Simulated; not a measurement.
Take the following structure.

```yaml
crystal:
  lattice:
    - [3.21704, 0.00000, 0.00000]
    - [0.00000, 3.21704, 0.00000]
    - [0.00000, 0.00000, 7.87313]
  atoms:
    - { symbol: Si, position: [0.00000, 0.00000, 0.33511] }
    - { symbol: Si, position: [0.50000, 0.50000, 0.16489] }
    - { symbol: Mo, position: [0.00000, 0.00000, 0.00000] }
    - { symbol: Si, position: [0.50000, 0.50000, 0.83511] }
    - { symbol: Si, position: [0.00000, 0.00000, 0.66489] }
    - { symbol: Mo, position: [0.50000, 0.50000, 0.50000] }
```

Question: Interpret the file: composition, symmetry and coordination.

Answer: The material is Si2Mo. The structure has I4/mmm (No. 139) symmetry and a body-centred tetragonal lattice. It has 6 atoms to the cell (4 Si, 2 Mo). Around each Mo lie ten Si at 2.62 to 2.64 Å. Not all metal-metal contacts are counted. The bonds build a three-dimensional framework.

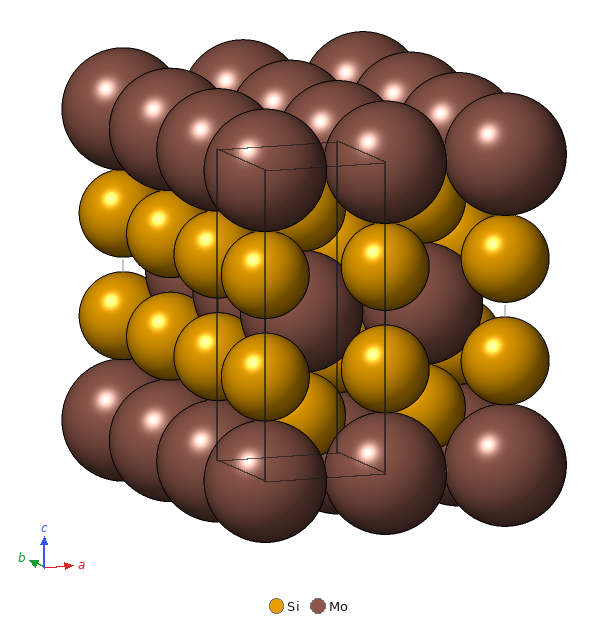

Space-filling drawing of the structure, looking slightly off an axis. The solid box is one conventional unit cell, and 2×3×1 cells are shown.

The initial geometry was a structure as deposited in the Crystallography Open Database. The final geometry of a relaxation with DFT PBE, scalar-relativistic, plane waves, PAW is shown.

Timing: the PBE cell relaxation behind this (3 atoms in its input) took 8.5 s of wall time on 4 threads of Arm Neoverse V2, with a peak memory of 0.45 GiB. The command was `dft run input.yaml --threads 4 --pin off --max-ram 7168MiB --backend cpu --events-out ev --progress --plain --runs-dir out`. The host was shared, so the time is rough. The program was a development build.
